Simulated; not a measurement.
The structure in question:

```xyz
3
Lattice="4.0664 0.0000 0.0000 -2.0332 3.5216 0.0000 0.0000 0.0000 5.1281" Properties=species:S:1:pos:R:3 pbc="T T T"
Se    1.0062    0.0000    0.8547
Se    3.5633    0.8714    4.2734
Se    1.5301    2.6502    2.5641
```

Q: Characterise the structure given above.

A: The element is selenium. The atoms follow space group P3_221 (No. 154); the Bravais lattice is primitive hexagonal. The cell holds three atoms. Se sits among two Se in a bent arrangement at 2.44 Å. The bonds build Se chains along [001].

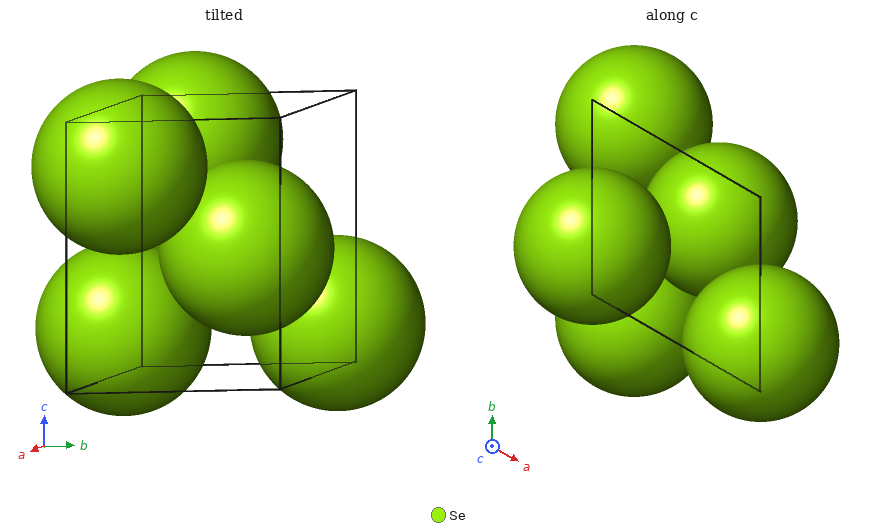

Space-filling model, viewed slightly off an axis and along the c axis. The conventional unit cell is outlined; an atom on or near a face, edge or corner is repeated at each equivalent position.

Starting structure: a structure as deposited in the Crystallography Open Database. Earlier steps of the study may have refined or changed the cell and positions. It went into a calculation with the program.

Run time: the HSE06 single point behind this (3 atoms in its input) took 14 min of wall time on 2 threads of Arm Neoverse N1, with a peak memory of 1.5 GiB. The host was shared, so the time is rough. The program was a development build.
